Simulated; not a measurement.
Start from this file.

```
CELL_PARAMETERS angstrom
4.51500 0.00000 0.00000
0.00000 5.49700 0.00000
0.00000 0.00000 4.93900
ATOMIC_POSITIONS crystal
Ti 0.00000 0.17453 0.25000
Ti 0.50000 0.32547 0.75000
Ti 0.00000 0.82547 0.75000
Ti 0.50000 0.67453 0.25000
O 0.27040 0.38191 0.41969
O 0.22960 0.11809 0.91969
O 0.77040 0.11809 0.58031
O 0.72960 0.38191 0.08031
O 0.72960 0.61809 0.58031
O 0.77040 0.88191 0.08031
O 0.22960 0.88191 0.41969
O 0.27040 0.61809 0.91969
```

Question: Before looking at a picture, describe the arrangement of atoms.

Answer: Formula: TiO₂. Space group: Pbcn (No. 60). Lattice: primitive orthorhombic. It has 12 atoms to the cell (4 Ti, 8 O). Ti is coordinated by six O in a distorted octahedral arrangement at 1.87 to 2.09 Å. The neighbours of O are three Ti at 1.87 to 2.09 Å. Not all metal-metal contacts are counted. The bonds build a three-dimensional framework.

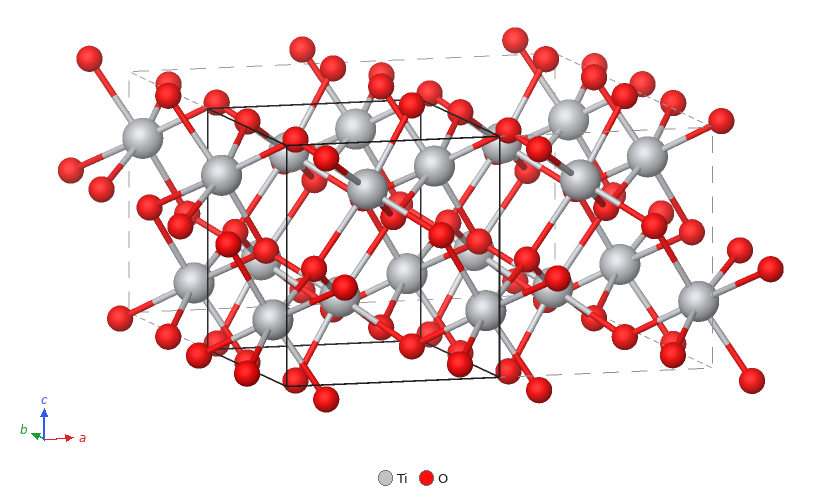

A ball-and-stick rendering, viewed slightly off an axis. The solid frame is a single conventional unit cell within a 2×2×1 block. A few atoms beyond the faces are included. Colours: titanium light grey, oxygen red.

The structure was taken from a structure as deposited in the Crystallography Open Database. The atoms were relaxed in a fixed cell with DFT, PBE, plane-wave PAW, scalar-relativistic, frozen cores.

At this level of theory the cell isn't at rest (compressed, at 5 GPa), so its distances can differ from those at equilibrium, the more so the softer the solid.

Cost: the run behind this (12 atoms in its input) needed 23 s of wall time on one thread of AMD EPYC 9R14 (Zen 4), with a peak memory of 0.53 GiB. Launch command: `dft run input.yaml --threads 1 --pin off --max-ram 3072MiB --backend cpu --events-out ev --progress --plain --runs-dir out`. The host was shared, so the time is rough. The program was a development build.
